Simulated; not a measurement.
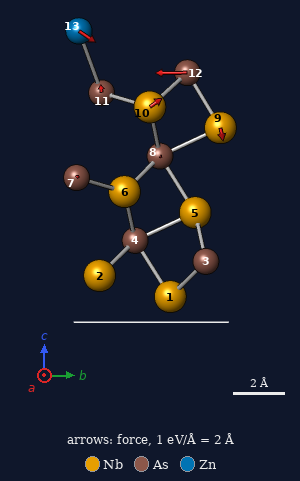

Starting geometry of a slab of composition Nb₆ZnAs₆ (cut from the I4_1md phase) with the computed forces as red arrows. Style: ball-and-stick. Shown: the 2 × 1 repeat of the cell, outlined in the plane, without the vacuum, along the a axis.

Case: Zn put at a hollow As-As-As site. The slab is the (1 0 1) face of NbAs with Zn on it. 6 atoms are held fixed.

Method: DFT PBEsol, scalar-relativistic, plane waves, PAW. Set-up: plane-wave cutoff 420 eV; k-point mesh 9 × 5 × 1; occupations gaussian; smearing width 0.1 eV; no spin polarisation; dipole correction; atoms relaxed in a fixed cell; force threshold 0.03 eV/Å; at most 70 steps.

### Is this structure relaxed? If not, where do the atoms go?

It isn't relaxed: the largest force vector, on As12, is 0.65 eV/Å. The final displacements follow the starting forces only in part (cosine between the two patterns 0.44). Over 8 geometry steps the energy falls by 0.483 eV per cell of the calculation. Largest force component: 0.65 eV/Å at the start, 0.0096 eV/Å at the end. The largest move is that of Zn13, 1.06 Å at 30° to the normal (−c side). Largest moves by element: Zn 1.06 Å, As 0.21 Å, Nb 0.13 Å. The lattice vectors keep their values. Some distances before and after: As11–Zn13 3.107 → 2.459 Å, Nb9–As12 2.522 → 2.674 Å, Nb9–Nb10 3.362 → 3.259 Å, As8–Nb9 2.621 → 2.565 Å. Bond angles that change, for instance: Nb9–As12–Zn13 101.7° → 75.9°, Nb10–As12–Zn13 139.3° → 129.2°, Nb9–As11–Nb10 134.9° → 143.5°. Cost: 8.7 min on 4 threads of Arm Neoverse V2, on a shared host, peak memory 2.4 GiB.

Limits of the set-up: the periodic images lie only 3.4 Å apart, so the values are limited by the cell's size.
